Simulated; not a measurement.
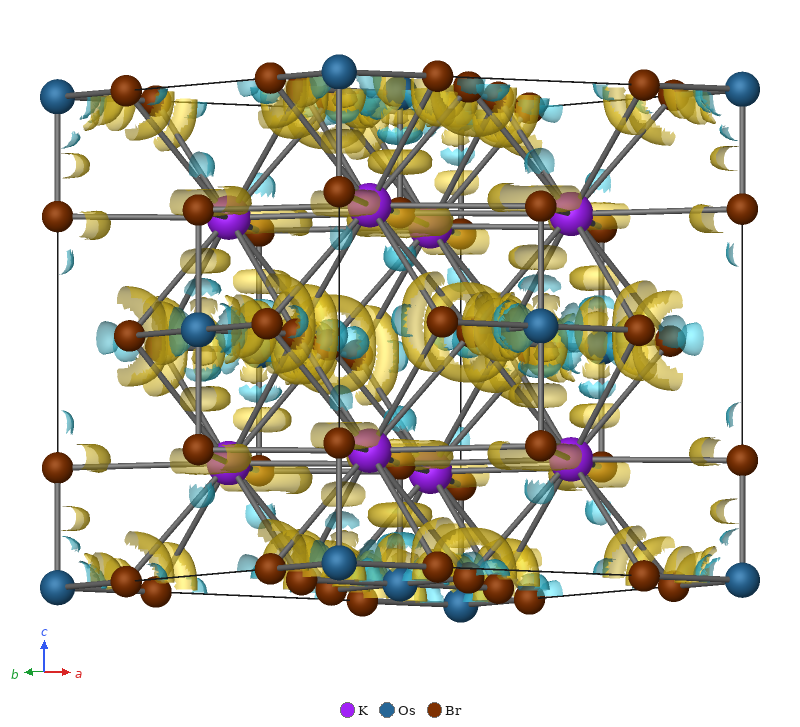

K2OsBr6. Density of the crystal less the sum of free-atom densities: yellow surfaces at +0.03 and cyan ones at −0.03 e/Å³, in the conventional cell seen at an oblique angle (the regions close to the nuclei are left out). Cores are masked to 1.0 Å (K), 0.9 Å (Os) and 0.8 Å (Br).

Space group Fm-3m. It comes out metallic at this level (no spin, no Hubbard term), which in such compounds can be an artefact.

The calculation used an electronic-structure code, DFT PBE, scalar-relativistic, plane waves, PAW.

Core electrons are frozen (PAW), so the fields are smoothed inside the atomic spheres.

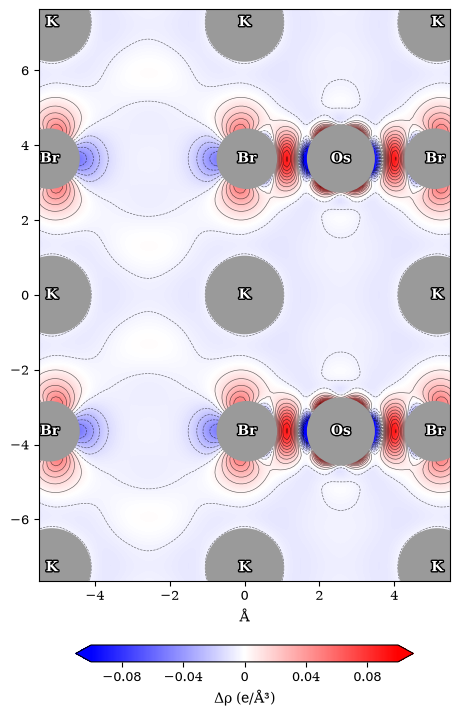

Also shown: a map on the (011) plane of the conventional cell, with grey discs over the atomic cores.

Read the map: where is density gained and where lost?

Answer. Br–Os (2.51 Å): Δρ is +0.06 e/Å³ at the midpoint, with a peak of 0.09 e/Å³ 1.1 Å from Br: a build-up of bond charge.
Over the whole cell, outside the masked cores, the largest gain, 0.09 e/Å³, lies 1.1 Å from a bromine nucleus and 1.4 Å from an osmium one, and the largest loss lies at the edge of the masked core of Os.
The rearranged charge, half the integral of |Δρ|, is about 0.16 e an atom.
Bader charges: K +0.87, Os +0.95 and Br −0.45 e.

The run behind this (9 atoms in its input) needed 1.8 min of wall time on one thread of Arm Neoverse N1. The command was `dft run input.yaml --threads 1 --pin off --max-ram 3072MiB --backend cpu --events-out ev --progress --plain --runs-dir out`. The host was shared, and the program was a development build.
